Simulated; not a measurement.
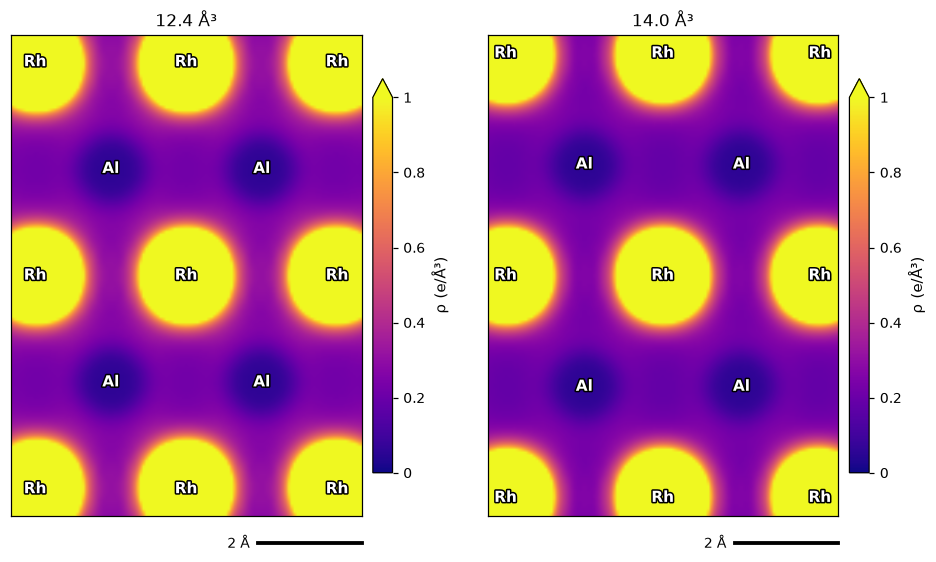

AlRh. The valence charge density (pseudo) of cells scaled evenly to different volumes (given per atom above each panel), on the (011) plane of each (indices in the axes of the cell below), at one length scale and on one colour scale.

A structure from a database of computed crystals, not necessarily the ambient phase.

The calculation used an electronic-structure code, Kohn-Sham DFT of a periodic cell, HSE06, built-in PAW.

Core electrons are frozen (PAW), and the valence fields are smoothed inside the atomic spheres.

The largest cell:

```
CELL_PARAMETERS angstrom
3.03572 0.00000 0.00000
0.00000 3.03572 0.00000
0.00000 0.00000 3.03572
ATOMIC_POSITIONS crystal
Rh 0.50000 0.50000 0.50000
Al 0.00000 0.00000 0.00000
```

| volume (Å³/atom) | Al–Rh contact in the plane (Å) | ρ at its midpoint (e/Å³) | pressure (GPa) | 
| --- | --- | --- | --- |
| 12.40 | 2.526 | 0.383 | 13.4 | 
| 13.20 | 2.578 | ? | ? | 
| 13.99 | 2.629 | 0.322 | −12.3 | 

> Estimate the missing row, and compare with the calculation.

Over the known rows ln ρ falls by 1.68 per Å of Al–Rh distance (the line through the two), which gives 0.351 e/Å³ at 2.578 Å; the calculation gives 0.350 e/Å³. For the pressure, a straight line in volume between the neighbouring rows gives 0.5 GPa; the calculation gives −1.6, lower because pressure rises ever faster on compression.

Timing: 3 timed runs behind this (HSE06 single point; inputs of 2 atoms) took 14 to 26 s of wall time each, on one NVIDIA H100 GPU, with 2 threads of AMD EPYC 7R13 (Zen 3). The hosts were shared, so the times are rough. The program was a development build.
